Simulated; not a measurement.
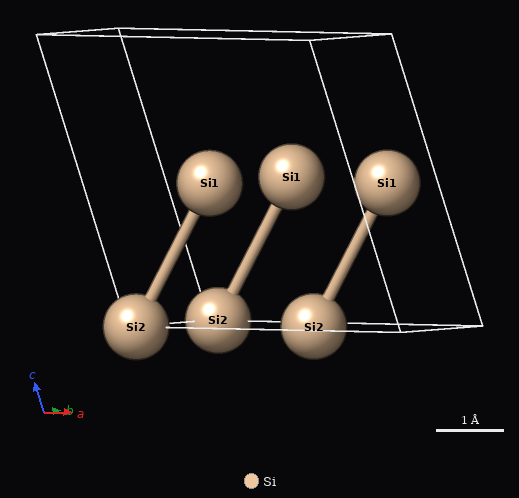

*The input geometry (ball-and-stick view of the cell 2 times as large as that of the calculation, set on its symmetry axes, seen at an oblique angle; atoms are numbered from 1 in the order of the input).*

# Single-point calculation of Si

- system: Si (C2/m, 2 atoms in the cell)
- method: DFT, PBE, dispersion d3bj, plane waves, norm-conserving potentials, spin-orbit coupling

The structure derives from a Materials Project entry.

The input:
```yaml
crystal:
  lattice:
    - [0.0, -1.9005204428, -1.9005204428]
    - [-1.9005204428, 0.0, -1.9005204428]
    - [1.9005204428, 1.9005204428, -3.8010408856]
  atoms:
    - { symbol: Si, position: [0.4677764188, 0.5644403236, 0.5000068387] }
    - { symbol: Si, position: [0.0322235812, -0.0644403236, -6.8387e-06] }
basis:
  ecutwfc: 420
kpoints:
  mp_grid: { grid: [24, 24, 26] }
hamiltonian:
  xc: pbe
  dispersion: d3bj
  pseudopotentials: { kind: nc }
scf:
  occupations: { method: gaussian, width: 0.15 }
  max_iter: 75
output:
  forces: true
  eigenvalues: true
  stress: true
magnetization:
  spin_polarized: true
  spin_orbit: true
```

Launched with:
```bash
dft run input.yaml --threads 2 --pin off --max-ram 5120MiB --backend cpu --events-out ev --progress --plain --runs-dir out
```

What the program printed:
```
Error: 2 input errors — fix all and re-run
  1. inconsistent input (magnetization.spin_orbit, magnetization.noncollinear): true requires noncollinear: true — spin–orbit coupling acts on 2-spinor wavefunctions; set both flags
  2. inconsistent input (magnetization.spin_orbit, hamiltonian.pseudopotentials.kind): true requires a fully-relativistic hamiltonian.pseudopotentials.kind (nc_fr or paw_fr), or kind: all_electron without datasets and paw, which then solves Dirac's equation on LAPW. paw_fr resolves this project's PAW files (source: dft) by j as it reads them
```

Outcome:

- outcome: refused by the program
- space group (tolerance 0.01 Å): C2/m (12)
- hardware: 2 threads of Intel Xeon @ 2.70GHz, 189 GiB of memory available, shared host

Diagnosis:

This input holds a deliberate fault: spin-orbit coupling on scalar files (`magnetization` and `hamiltonian.pseudopotentials`). The program refused the input: “2 input errors — fix all and re-run 1. inconsistent input (magnetization.spin_orbit, magnetization.noncollinear): true requires noncollinear: true — spin–orbit coupling acts on 2-spinor wavefunctions; set both flags 2 …”

Timing: the run behind this (2 atoms in its input) lasted 0.05 s of wall time on 2 threads of Intel Xeon at 2.7 GHz. The machine was shared, so the time is rough. The program was a development build.
